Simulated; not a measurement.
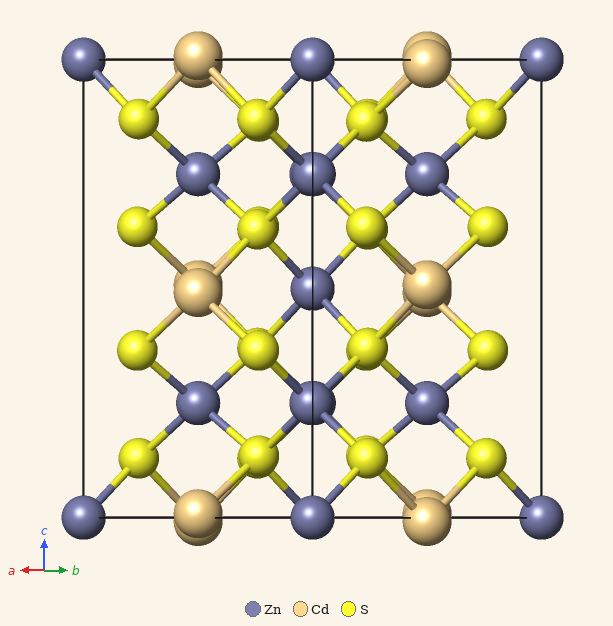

A ball-and-stick rendering, viewed along [110]. The conventional unit cell is outlined; an atom on or near a face, edge or corner is repeated at each equivalent position.

Cell parameters: a = 7.868 Å, b = 7.868 Å, c = 11.126 Å, α = 90.00°, β = 90.00°, γ = 90.00°.

The composition is Zn5Cd2S8.

> Identify the Bravais lattice.

Body-centred tetragonal.

> What are the neighbours of Zn?

Each Zn has four S in a distorted tetrahedral arrangement at about 2.3 to 2.4 Å.

> Does the bonding give isolated units, chains, sheets or a framework?

The bonds build a three-dimensional framework.

The structure was taken from a structure listed in the Materials Project. Later steps of the study changed the cell or its atoms. The atoms were relaxed in a fixed cell with DFT PBE, scalar-relativistic, plane waves, PAW.

Run time: the PBE relaxation behind this (15 atoms in its input) needed 23 s of wall time on 4 threads of Intel Xeon 6975P-C (Granite Rapids), with a peak memory of 1.2 GiB. The host was shared, and the program was a development build.
